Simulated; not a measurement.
# BiRh: what the electrons do

Space group P6_3/mmc; the calculation finds a residual pressure of about 6 GPa at this fixed cell.

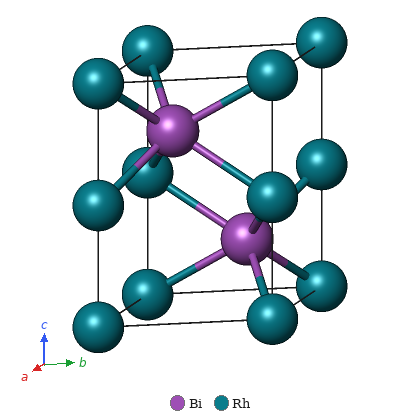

The conventional cell.

Input file:

```
crystal:
  lattice:
    - [4.094, 0.0, 0.0]
    - [-2.047, 3.5455080031, 0.0]
    - [0.0, 0.0, 5.663]
  atoms:
    - { symbol: Bi, position: [0.3333333333, 0.6666666667, 0.25] }
    - { symbol: Bi, position: [0.6666666667, 0.3333333333, 0.75] }
    - { symbol: Rh, position: [0.0, 0.0, 0.0] }
    - { symbol: Rh, position: [0.0, 0.0, 0.5] }
basis:
  ecutwfc: 420
  fft_grid_basis: typed
kpoints:
  mp_grid: { grid: [9, 9, 6] }
hamiltonian:
  xc: pbe
  pseudopotentials: { kind: paw }
scf:
  occupations: { method: gaussian, width: 0.05 }
output:
  forces: true
  stress: true
  eigenvalues: true
  bader: true
  write_density: true
  volumetric_format: npy
  elf: true
```

Run with:

```sh
dft run input.yaml --threads 1 --pin off --max-ram 2560MiB --backend cpu --events-out ev --progress --plain --runs-dir out
```

The picture shows the conventional cell (a = 4.09 Å, b = 4.09 Å, c = 5.66 Å, α = 90.00°, β = 90.00°, γ = 120.00°).

Computed with DFT PBE, scalar-relativistic, plane waves, PAW.

Core electrons are frozen (PAW), so the maps are meaningful between the atoms, not at the nuclei.

### 1. Bonding charge

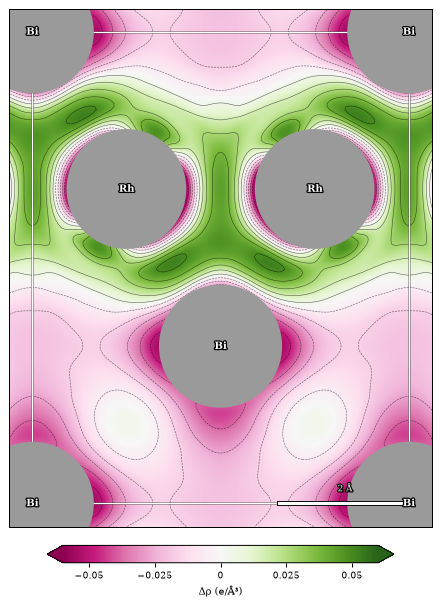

Deformation density (self-consistent density less superposed neutral spherical atoms): a map on the (110) plane of the conventional cell, with grey discs over the atomic cores. Cores are masked to 0.9 Å (Bi) and 0.9 Å (Rh).

Q: Describe the bonding charge.

A: Bi–Rh (2.76 Å): Δρ is +0.05 e/Å³ at the midpoint. Rh–Rh (2.83 Å): Δρ is +0.04 e/Å³ at the midpoint. Over the whole cell, outside the masked cores, the largest gain, 0.05 e/Å³, lies 1.3 Å from a rhodium nucleus and 1.5 Å from a bismuth one, and the largest loss, 0.05 e/Å³, lies 1.0 Å from a bismuth nucleus. In all about 0.25 e an atom is rearranged against the free atoms. Bader charges: Bi +0.50 and Rh −0.50 e. Among metals such charges hang on how the charge between the atoms is shared out.

### 2. States by energy

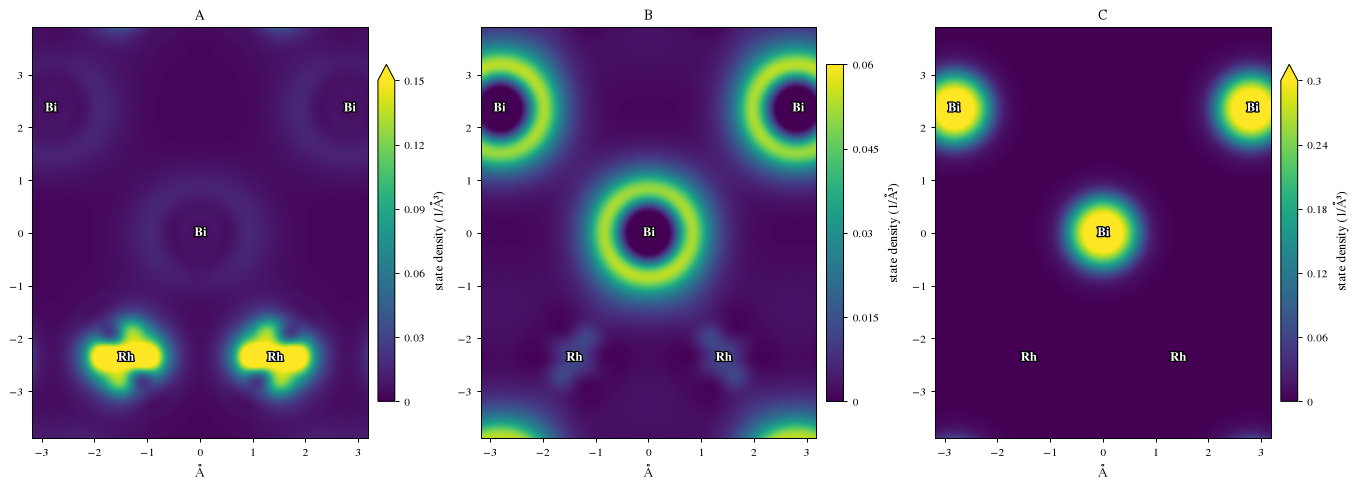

BiRh: densities of the states in three energy windows, on the (110) plane of the conventional cell.

Q: Match the panels to the energy ranges (zero at the Fermi level): −22.99 to −22.79 eV, −13.2 to −10.2 eV and 0.0 to +1.2 eV.

A: Panel A: 0.0 to +1.2 eV, the empty states just over the Fermi level, mainly Rh 4d (50 %) and Bi 6p (40 %).
Panel B: −13.2 to −10.2 eV, a separate group of bands, mainly Bi 6s (80 %) and Rh 5s (10 %).
Panel C: −22.99 to −22.79 eV, a separate group of bands (semicore or deep states), mainly Bi 5d (over 95 %).
The characters are Löwdin shares on a minimal set of atomic orbitals.

### 3. Another level of theory

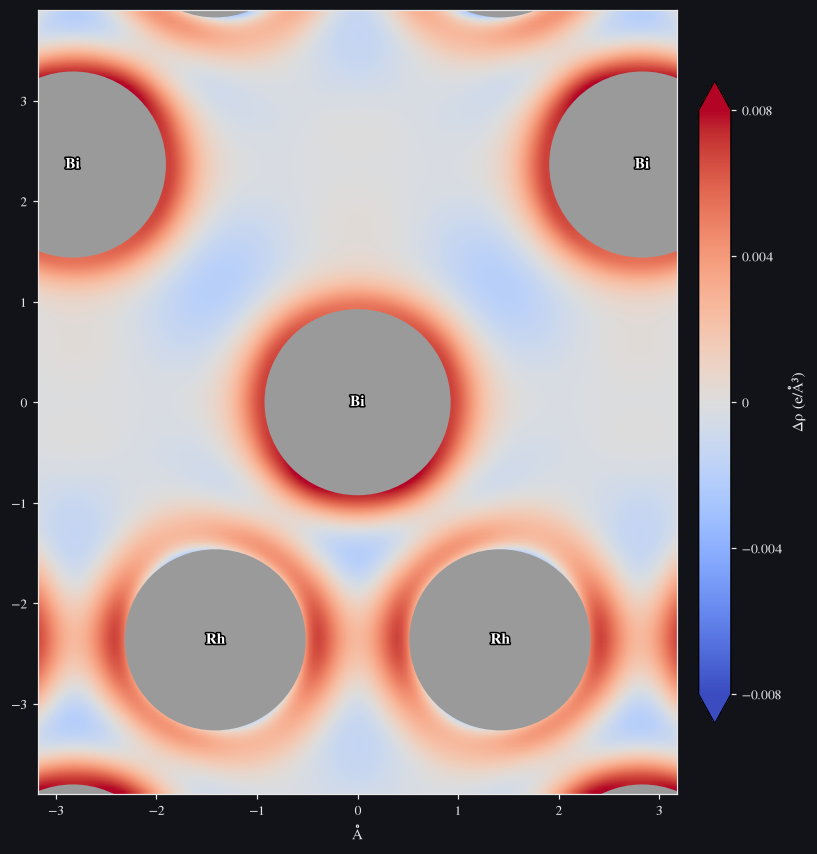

BiRh: difference of two self-consistent densities at the same geometry, ρ(LDA) − ρ(PBE), on the (110) plane of the conventional cell. Grey discs cover the cores, where the PAW densities can't be compared. Cores are masked to 0.9 Å (Bi) and 0.9 Å (Rh).

Both runs: unnamed code, scalar-relativistic, plane waves and PAW, same cutoff, k-points and PAW files (made with PBE).

Q: How does the change of level move the electrons?

A: Against PBE, and outside the masked cores, the largest gain lies at the edge of the masked core of Bi, and the largest loss, 0.002 e/Å³, lies 1.8 Å from a bismuth nucleus and 2.0 Å from a rhodium one.
Bader charges are Bi +0.50 and Rh −0.50 e with PBE and Bi +0.50 and Rh −0.50 e with LDA. Among metals such charges hang on how the charge between the atoms is shared out.
At this volume the pressure is 6 GPa with PBE and −3 GPa with LDA.

### 4. Change of volume

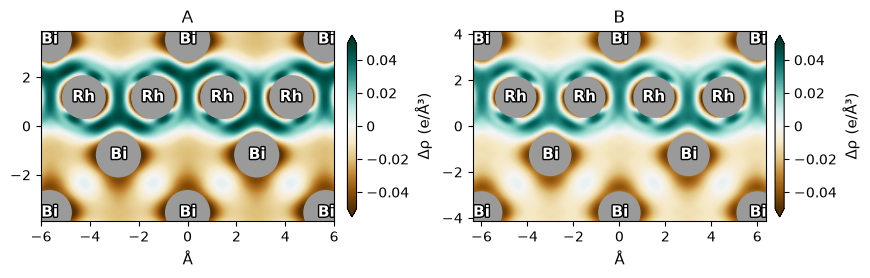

BiRh: deformation density on the (110) plane of the conventional cell at two volumes, with the same fractional coordinates and one colour scale. Grey discs cover the cores.

Q: Which panel is the larger cell, by how much, and what changes?

A: B is the larger cell: B has 120 % of the volume of A.
- From A to B, Bi–Rh goes from 2.76 to 2.93 Å, and Δρ at its midpoint from +0.05 to +0.04 e/Å³.
- From A to B, Rh–Rh goes from 2.83 to 3.01 Å, and Δρ at its midpoint from +0.044 to +0.037 e/Å³.
- The pressure is 6 GPa in A and −11 GPa in B.
- The rearranged charge is 0.25 e an atom in A and 0.24 e in B.

### 5. Putting it together

LDA binds more tightly than PBE and wants a smaller cell, which shows in its lower pressure at this volume. The two pressures give a mean stiffness −ΔP/Δln V of about 94 GPa over this range, with the atoms held at their fractional positions.

Run times: 44 s (base cell), 16 s (state densities), 41 s (LDA) and 46 s (scaled cell), on 1 thread of Arm Neoverse N1, with other jobs on the host.
